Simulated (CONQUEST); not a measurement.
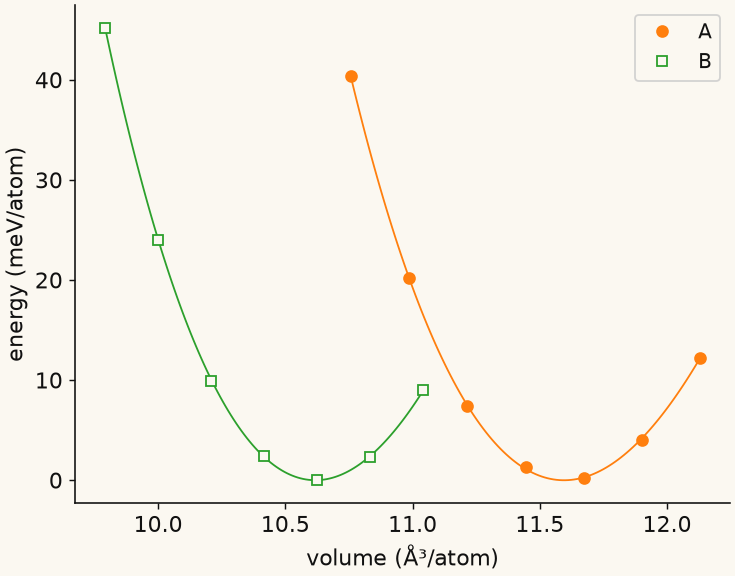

The figure compares two calculations of the energy against volume, each curve from its own zero. The first is for GaN, space group F-43m (No. 216).

The cell holds 4 atoms.

How it was computed, with CONQUEST 1.3: DFT in numerical atomic orbitals with pseudopotentials, no spin polarisation; energies at scaled volumes of the given cell, shape and fractions fixed, counted from the fit's minimum, third-order Birch-Murnaghan fit. Level: PBEsol.

```
         setting                            value
          k mesh                            8×8×6
     occupations                      Fermi–Dirac
  smearing width                          0.05 eV
      potentials             PseudoDojo NC PBEsol
program settings  basis DZP, grid points 36,36,48
```

In the second, Ga is replaced by Al on all its sites, which gives AlN in the same structure. The second calculation uses k mesh 9×9×6.

**Which of A and B is the second calculation, and what did the change do?**

B. The equilibrium volume falls from 11.60 to 10.62 Å³/atom (−8.4 %) and the bulk modulus rises from 177 to 186 GPa (+5.1 %).

V0 and the bulk modulus come from third-order Birch–Murnaghan fits.

Time and hardware: of two timed runs behind this (PBEsol equation of state), the shorter took 8.1 min of wall time and the longer 14 min, on one thread of AMD EPYC 9R45 (Zen 5) or Intel Xeon 6975P-C (Granite Rapids). The hosts were shared, so the times are rough.
